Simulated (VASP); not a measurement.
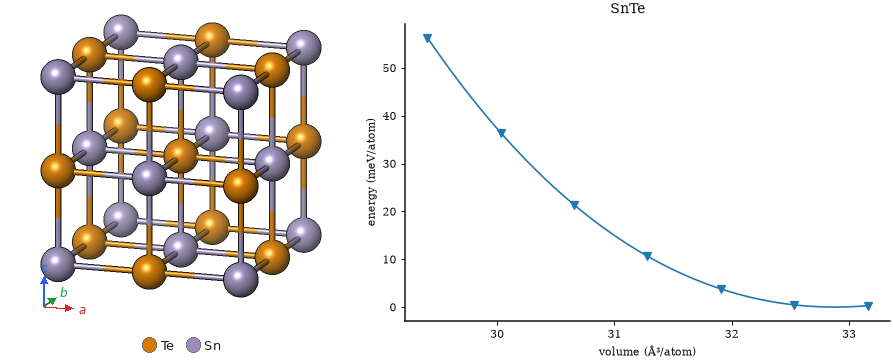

The figure shows the energy against volume for SnTe, space group Fm-3m (No. 225). The conventional cell is drawn beside the plot.

The given structure:
```
Te Sn
1.0
     0.00000    3.15085    3.15085
     3.15085    0.00000    3.15085
     3.15085    3.15085    0.00000
Te Sn
1 1
Direct
  0.50000 0.50000 0.50000
  0.00000 0.00000 0.00000
```

Calculation (VASP 6.6.1): plane-wave DFT, no spin polarisation; energies at scaled volumes of the given cell, shape and fractions fixed, counted from the fit's minimum, third-order Birch-Murnaghan fit. Level: PBE.

k mesh 7×7×7; occupations Fermi–Dirac; smearing width 0.05 eV; potentials VASP PAW PBE potentials, recommended; wave cutoff 520 eV.

This calculation gives: equilibrium volume 32.88 Å³/atom and bulk modulus 40.2 GPa.

Now Sn is replaced by Lu on all its sites, which gives LuTe in the same structure. The second calculation uses k mesh 8×8×8. What happens?

The equilibrium volume falls from 32.88 to 27.76 Å³/atom (−16 %) and the bulk modulus rises from 40.2 to 64.0 GPa (+59 %).

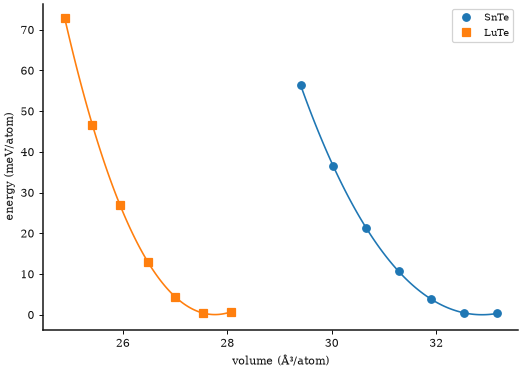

The two results together.

V0 and the bulk modulus come from third-order Birch–Murnaghan fits.

Wall-clock times with 2 atoms in the input: PBE single point (2 runs), 25 to 26 s each; PBE equation of state (14 runs), 19 s to 3.5 min each. They ran on one MPI rank of AMD EPYC 9R45 (Zen 5) or Intel Xeon Platinum 8488C (Sapphire Rapids). Launch command: `mpirun -np 1 vasp_std > vasp.out`. The times give a sense of scale, and aren't a controlled comparison. The hosts were shared with other jobs.
